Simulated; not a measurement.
# Run report: Al$_{3}$N, geometry relaxation (part 2 of 2)

Continued. System: Al$_{3}$N (slab, 4 atoms in the cell). Method: DFT PBE, scalar-relativistic, plane waves, PAW, no spin polarisation; cutoff 420 eV, 9×9×1 k-mesh, Gaussian smearing of 0.1 eV. The structure derives from an entry of the Crystallography Open Database. The input holds or restrains some coordinates.

Geometry of the input (Å; fractional positions):
```
2.8572  0.0000  0.0000
-1.4286  2.4744  0.0000
0.0000  0.0000  20.1016
Al 0.6667  0.3333  0.1990
Al 0.3333  0.6667  0.3135
Al 0.0000  0.0000  0.4279
N  0.5000  0.3333  0.4897
```

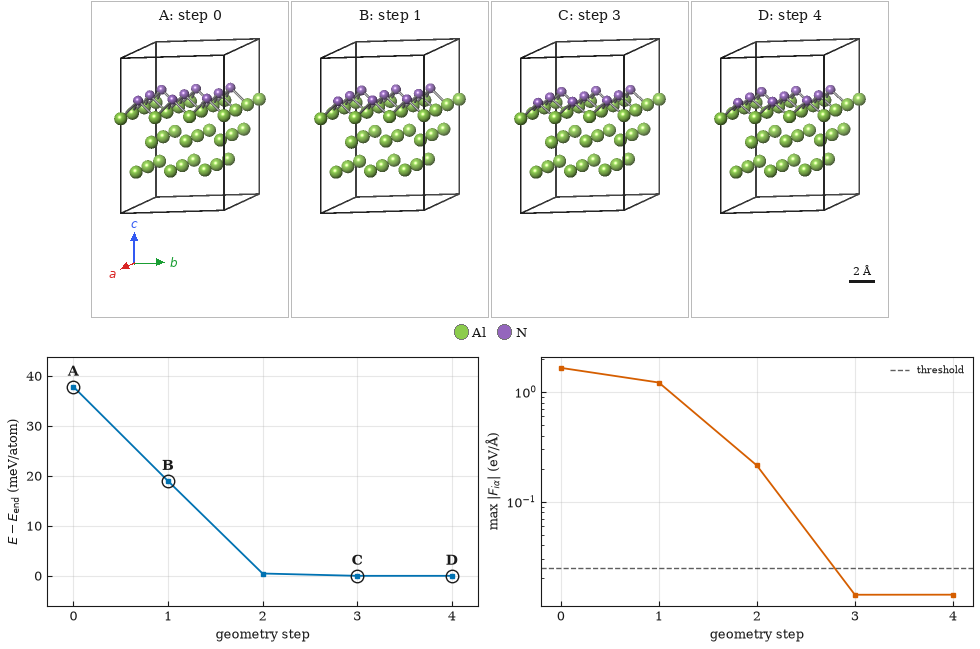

*Frames of the restrained relaxation (ball-and-stick view of the 3 × 3 repeat of the cell, with the vacuum cut short, seen slightly off an axis) above the curves, on which the letters mark them (the first geometry is step 0 here and step 1 in the log).*

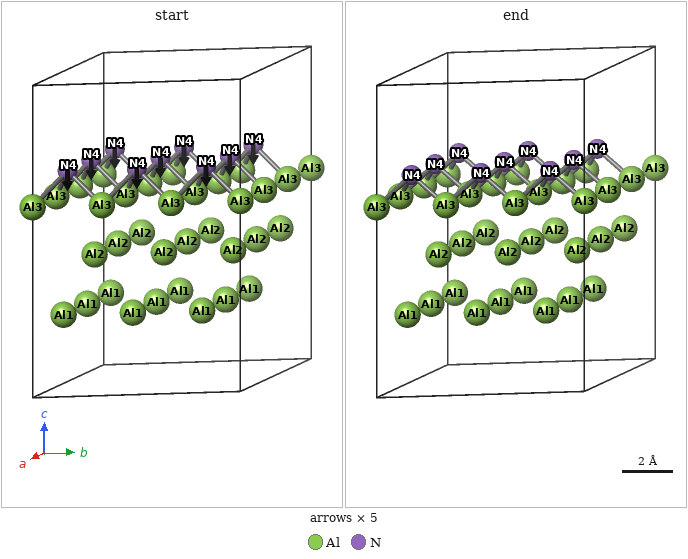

*Before (left) and after (right) the restrained relaxation, at one scale (ball-and-stick view of the 3 × 3 repeat of the cell, with the vacuum cut short, seen slightly off an axis). The black arrows give the displacements, magnified 5 times.*

The largest move is that of N4, 0.17 Å. Al stays in place. The lattice vectors keep their values. Among the contacts that change: Al3–N4 1.770 → 1.655 Å. Among the angles that change: N4–Al3–N4 94.1° → 101.4°, Al3–N4–Al3 94.1° → 101.4°, N4–Al3–N4 84.5° → 89.7°. Over 4 geometry steps the energy falls by 37.8 meV per atom. Largest force component left free by the constraints: 1.7 eV/Å at the start, 0.014 eV/Å at the end. (Atoms are counted from 1 in the order of the input.)

```
WARN: The input density's exchange-correlation potential varies sharply where the density is thin. Do not read a vacuum level from v_tot or v_xc, or from such a field of the output density. On a cell that repeats whose density bears no net charge and no dipole along the vacuum's axis use v_es (v_loc + v_h of the components); under efield.dipole_correction with no amplitude use v_es + v_field, which holds any external_charges[].barrier, or the levels of the report's work_function block, which leave it out; under a non-zero efield.amplitude the vacuum is tilted and has no level; on a cell that repeats and bears such a dipole with no correction it is tilted too, and efield.dipole_correction with no amplitude gives each side of its ramp a level where efield: is served; in a cell that repeats whose density bears a net charge (total_charge, or a fill off its count) it is curved and has none; of a slab under crystal.periodic whose density bears no net charge use v_es, which has a level on each side, short of where the two are joined; of another it falls or rises all the way out and has none; of a slab beside external_charges read slab_vacuum_level instead, which it has where they leave it neutral. The grid or the basis barely resolves most such structure, and the values can differ between equally converged runs; as a rule a tighter scf.convergence.dr2_threshold does not remove it. Where the density itself ripples (under the LDA too) a higher basis.ecutwfc lessens it. The files hold the spikes' plane waves up to the density's cutoff. Files: v_tot and the like, and their columns of v_z.tsv (output.write_potential); v_xc and the like, and their columns of v_comp_z.tsv (output.write_potential_components); where files of the output density stand in their place, no point of their own thin density is over the threshold below, and this is of outcome.potential() and, of a run that writes arrays (npy), the arrays of these names. Measured: with its Gaussian average of σ = 0.25 Å subtracted twice, the exchange-correlation potential is over 0.1 eV at 71 of the grid points where the equally averaged density (valence and model cores) is under 1e-3 e/Å³, and 0.155 eV at the most among them, at an averaged density of 2.8e-7 e/Å³. See output.write_potential in the manual, Limitations
SCF converged after 2 iterations
Free energy (F): -1994.127156 eV
Harris-Foulkes:  -1994.127156 eV  (|F-HF|=3.91e-8)
Internal energy: -1994.108105 eV  (E = F + TS)
E sigma→0 (E₀):  -1994.117631 eV
Entropy (-TS):   -0.019051 eV (-4.763 meV/atom)
Fermi energy:    -0.811034 eV
Dipole field:    D = -0.206369 V/Å  (p = -0.162073 e·Å, saw-weighted, corrected)
Work function:   Φ+ = 8.2047 eV   Φ− = 4.0563 eV
Levels:          The Fermi level and band energies are counted from a zero that moves with the ramp; work functions are not
--- Per-component energies (eV) ---
  E_band       = -78.565584
  E_kinetic    = 196.469099
  E_local      = -3451.318269  (includes V_loc(G=0)·N_el)
  E_nonlocal   = 78.916735
  E_hartree    = 1643.291430
  E_xc         = -177.886932
  E_vxc        = -161.172810  (∫ρ·V_xc dr)
  E_paw        = -1529.130384  (= ΣΔE_a)
  E_vpaw       = -29.772187  (= ΣTr[D̂ρ^β])
  E_aug_tail   = 0.000081  (compensation charges beyond the density's cutoff)
  E_efield     = 0.016723  (sawtooth field / dipole correction)
  E_vefield    = 1.720151  (∫n·V_field dr)
  E_ewald      = 1245.533412
  E_smearing   = -0.019051  (= −TS)
  E_closure    = 0.000000  (closes the sum)
  Σ components = -1994.127156   (vs F -1994.127156, Δ=0.00e0)
--- Forces (eV/Å), atoms counted from 1 ---
  atom   1  Al    -0.04111587     0.00186878    -0.31428426
  atom   2  Al     0.00990671    -0.00564700    -0.14008696
  atom   3  Al    -4.02757859    -3.31910114     0.46852149
  atom   4  N      4.05883887     3.32289123    -0.01422739
  max |Σ_I F_I| component: 7.71e-5 eV/Å
--- Band table (eV; the first three rows and the last of 41) ---
  k-point 0: bands = ["-15.4688", "-11.2230", "-8.8481", "-5.6433", "-2.7337", "-0.6081", "0.2106", "0.4377", "2.8628", "4.4143", "6.0413"]
  k-point 1: bands = ["-15.2931", "-10.9312", "-8.5701", "-5.3868", "-2.5360", "-1.1976", "-0.0131", "0.6219", "3.1577", "4.7060", "6.3296"]
  k-point 2: bands = ["-14.8050", "-10.0604", "-7.7486", "-4.6610", "-2.6442", "-1.9429", "-0.4042", "1.1556", "2.8255", "4.0082", "4.8397"]
  k-point 40: bands = ["-13.7684", "-7.5033", "-5.6449", "-4.5368", "-2.8170", "-2.1241", "-1.4434", "-0.5857", "0.3214", "2.3518", "3.0218"]
--- Relaxed structure (5 steps of the walk, 5 accepted, 0 SCFs on fresh bases) ---
  F+E_penalty+E_count = -1994.12715617 eV   max|allowed force component| = 1.423e-2 eV/Å
  atoms:
    - { symbol: Al, position: [0.6666666667, 0.3333333333, 0.1989887145] }
    - { symbol: Al, position: [0.3333333333, 0.6666666667, 0.31345330939999994] }
    - { symbol: Al, position: [0.0, 0.0, 0.42790744589999996] }
    - { symbol: N, position: [0.5, 0.3333333333, 0.4813013163132163] }
```

## Trajectory as extended XYZ (Å, eV, eV/Å), 5 frames, from step=1 to step=5
```
4
Lattice="2.8572 0.0000 0.0000 -1.4286 2.4744 0.0000 0.0000 0.0000 20.1016" Properties=species:S:1:pos:R:3:forces:R:3 step=1 energy=-1993.97579
Al    1.4286    0.8248    4.0000   -0.0213  -0.0030  -0.2244
Al    0.0000    1.6496    6.3009   -0.0234   0.0098  -0.0750
Al    0.0000    0.0000    8.6016   -1.9866  -1.7168   1.9542
N     0.9524    0.8248    9.8442    2.0313   1.7100  -1.6550
4
Lattice="2.8572 0.0000 0.0000 -1.4286 2.4744 0.0000 0.0000 0.0000 20.1016" Properties=species:S:1:pos:R:3:forces:R:3 step=2 energy=-1994.05124
Al    1.4286    0.8248    4.0000   -0.0297  -0.0012  -0.2354
Al    0.0000    1.6496    6.3009   -0.0120   0.0051  -0.1016
Al    0.0000    0.0000    8.6016   -2.5118  -2.1160   1.5548
N     0.9524    0.8248    9.7917    2.5532   2.1118  -1.2164
4
Lattice="2.8572 0.0000 0.0000 -1.4286 2.4744 0.0000 0.0000 0.0000 20.1016" Properties=species:S:1:pos:R:3:forces:R:3 step=3 energy=-1994.12529
Al    1.4286    0.8248    4.0000   -0.0414   0.0018  -0.3271
Al    0.0000    1.6496    6.3009    0.0134  -0.0075  -0.1474
Al    0.0000    0.0000    8.6016   -4.3265  -3.5518   0.2606
N     0.9524    0.8248    9.6563    4.3543   3.5575   0.2138
4
Lattice="2.8572 0.0000 0.0000 -1.4286 2.4744 0.0000 0.0000 0.0000 20.1016" Properties=species:S:1:pos:R:3:forces:R:3 step=4 energy=-1994.12716
Al    1.4286    0.8248    4.0000   -0.0411   0.0019  -0.3143
Al    0.0000    1.6496    6.3009    0.0099  -0.0056  -0.1402
Al    0.0000    0.0000    8.6016   -4.0276  -3.3191   0.4689
N     0.9524    0.8248    9.6749    4.0587   3.3228  -0.0142
4
Lattice="2.8572 0.0000 0.0000 -1.4286 2.4744 0.0000 0.0000 0.0000 20.1016" Properties=species:S:1:pos:R:3:forces:R:3 step=5 energy=-1994.12716
Al    1.4286    0.8248    4.0000   -0.0411   0.0019  -0.3143
Al    0.0000    1.6496    6.3009    0.0099  -0.0056  -0.1401
Al    0.0000    0.0000    8.6016   -4.0276  -3.3191   0.4685
N     0.9524    0.8248    9.6749    4.0588   3.3229  -0.0142
```

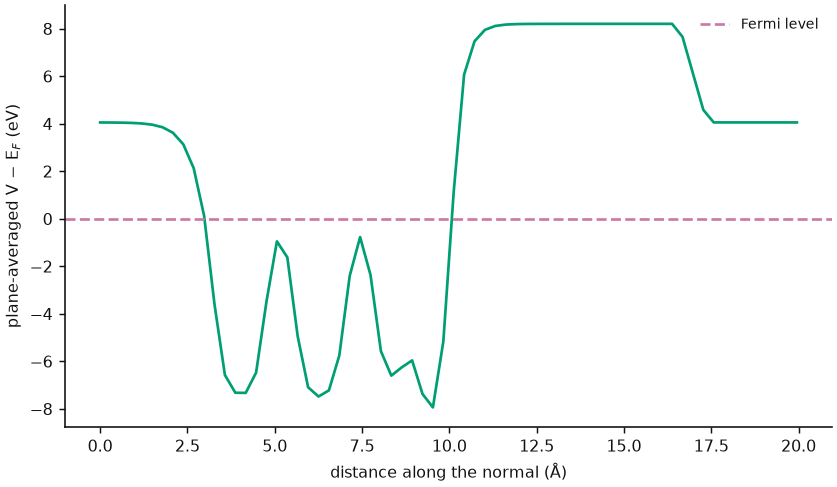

*Plane average of the electrostatic potential energy of an electron across the cell, from the Fermi level.*

The vacuum level lies 8.20 eV above the Fermi level on the upper side and 4.06 eV on the lower.

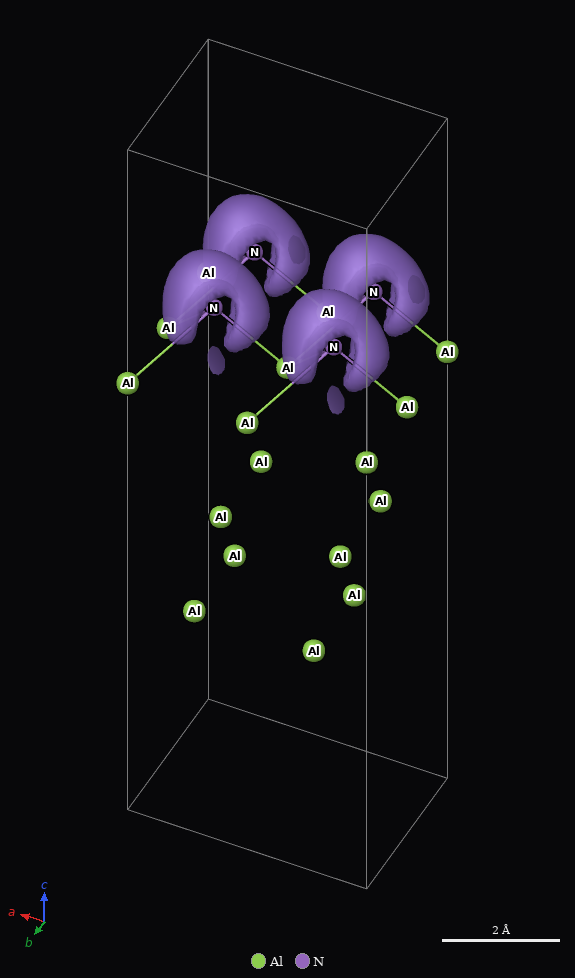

*Isosurface of the electron localisation function at 0.8 (purple), seen at an oblique angle. Core shells and regions of very low density are left out. Sticks mark near contacts.*

Along the contacts the grid gives the following. Al–N (1.66 Å): the ELF is about 0.85 at the midpoint. The fields are those of the smooth PAW valence density.

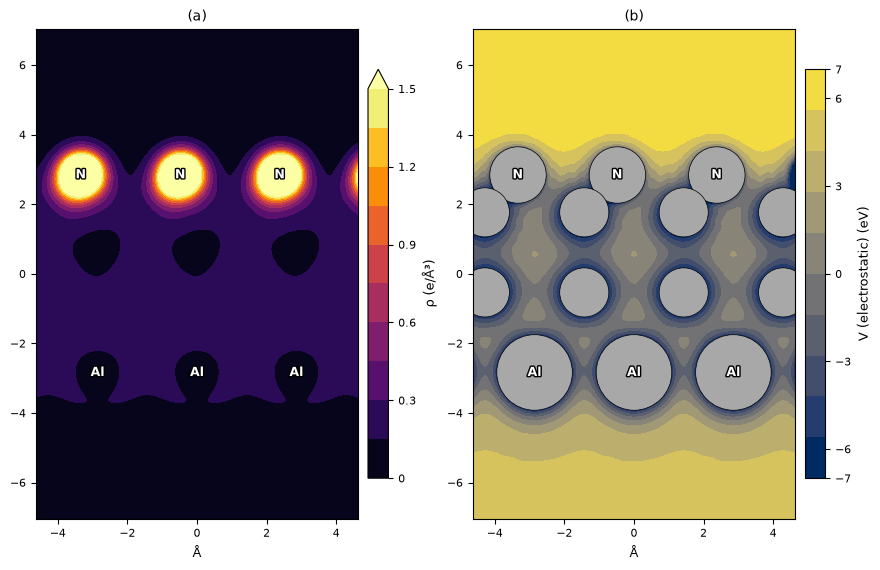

*(a) valence charge density (pseudo); (b) electrostatic potential (local pseudopotential plus Hartree) felt by an electron on the (010) plane of the calculation cell, a cut from vacuum to vacuum. Grey discs, where drawn, cover atomic cores.*

The section cuts through Al and N sites. The density dies away to nearly zero in the vacuum.

## Summary

- outcome: converged under the restraints of the input
- electrons treated: 14
- free energy: −1994.1272 eV
- work function, top face: 8.20 eV
- work function, bottom face: 4.06 eV
- Fermi energy: −0.811 eV
- gap on the k-point mesh: none (metallic)
- final volume: 142.11 Å³
- work function (upper face): 8.20 eV
- largest force (length of the vector) at the end, held atoms and coordinates included: 5.246 eV/Å
- wall time: 49 s
- peak memory: 0.37 GiB

## Remarks

Warnings of the run: the exchange-correlation potential is rough where the density is thin.

Hardware: one thread of Arm Neoverse V1. The host was shared with other jobs. The program was a development build.
